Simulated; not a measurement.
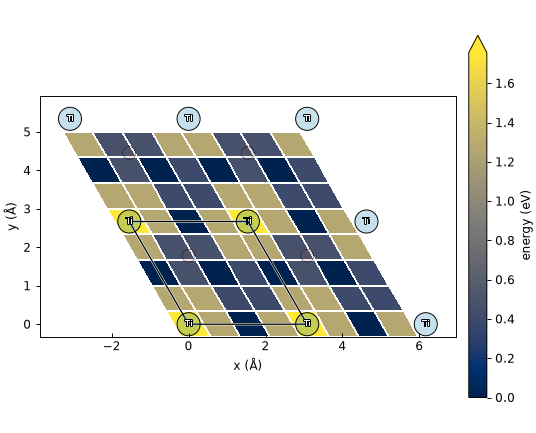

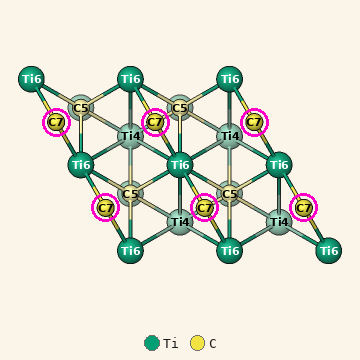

Energy landscape of C on a Ti₂C(001) slab cut from the R-3m phase (6 atoms of substrate and one adsorbate in a 1 × 1 cell). One C atom a 1 × 1 cell is placed over a mesh of places on the rigid (0 0 1) surface, and only its height is relaxed. Places are given modulo a cell vector. The map is drawn in real space over the plane of the surface. The grid has 4 × 4 points. All energies are given in eV relative to the lowest grid point. This mesh misses the points at thirds of the hexagonal cell. With one adsorbate in each 1 × 1 cell, its nearest image is 3.1 Å away, so neighbouring adsorbates interact. These are results of DFT PBE, scalar-relativistic, plane waves, PAW, not measurements.

In the figure: one coloured cell a grid point, labelled circles for the atoms of the top layer and small ones for the second layer, the outline of one cell of the 2 × 2 shown, one colour for all values above the top of the scale. The second picture is the structure at the lowest point; rings mark the moved atoms.

### Describe this landscape.

The lowest grid point is at a bridge site between two Ti atoms, (0/4, 2/4) of the cell vectors. The same energy is found at a bridge site between two Ti atoms, (2/4, 0/4) of the cell vectors; a bridge site between two Ti atoms, (2/4, 2/4) of the cell vectors. The highest grid point, the top site over a surface Ti atom, (0/4, 0/4) of the cell vectors, lies 1.76 eV above the lowest. At the lowest point the adsorbate has 2 Ti at 1.96 Å as nearest neighbours, at the highest 1 Ti at 2.01 Å. Its relaxed height above the top atom is 1.21 Å at the lowest and 2.01 Å at the highest point.

The values on the grid:

```csv
"place along a₂ ↓, place along a₁ →",0/4,1/4,2/4,3/4
3/4,1.27,0.47,0.47,1.27
2/4,0.00,0.47,0.00,0.40
1/4,1.27,1.27,0.40,0.40
0/4,1.76,1.27,0.00,1.27
```
